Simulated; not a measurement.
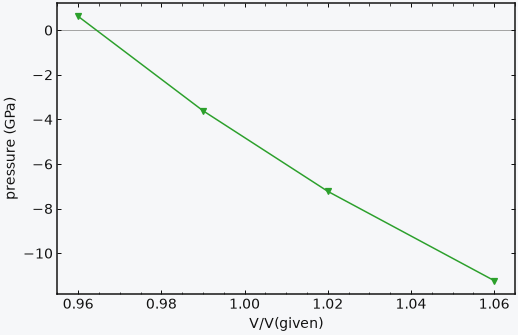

Plotted: pressure against V/V(given) for TaAl₃, space group I4/mmm (No. 139).

The given structure:
```yaml
crystal:
  lattice:
    - [-1.92060, 1.92060, 4.27010]
    - [1.92060, -1.92060, 4.27010]
    - [1.92060, 1.92060, -4.27010]
  atoms:
    - { symbol: Ta, position: [0.50000, 0.50000, 0.00000] }
    - { symbol: Al, position: [0.00000, 0.00000, 0.00000] }
    - { symbol: Al, position: [0.75000, 0.25000, 0.50000] }
    - { symbol: Al, position: [0.25000, 0.75000, 0.50000] }
```

Calculation: periodic Kohn-Sham DFT of a crystal at fixed atoms, scaled to the stated factor times the given cell; pressure positive in compression. Level: LDA.

- method: all-electron PAW
- relativity: scalar
- k mesh: 15×15×15
- occupations: Fermi–Dirac
- smearing width: 0.05 eV
- nucleus: Gaussian

V(given) is 15.75 Å³/atom.

From this curve and the settings, what does the calculation give for the largest field gradient Vzz at the same points?

The largest field gradient Vzz rises from −24.397 1e21 V/m² at V/V(given) 0.96 to −21.785 1e21 V/m² at 1.06.

| V/V(given) | largest field gradient Vzz (1e21 V/m²) |
| --- | --- |
| 0.96 | −24.397 |
| 0.99 | −23.571 |
| 1.02 | −22.783 |
| 1.06 | −21.785 |

Note: field gradient without spin-orbit coupling on heavy atoms; no gap: field gradients move with the k mesh; no spin-orbit coupling on heavy atoms; shape and atomic fractions are frozen while scaling, which makes layered, chain and framework solids too stiff.

Timing: 4 timed runs behind this (inputs of 4 atoms) needed 3 to 3.3 min of wall time each, on one thread of Arm Neoverse V1. Launch command: `dft run input.yaml --threads 1 --pin off --max-ram 4096MiB --backend cpu --events-out ev --progress --plain --runs-dir out`. The hosts were shared with other jobs. The program was a development build.
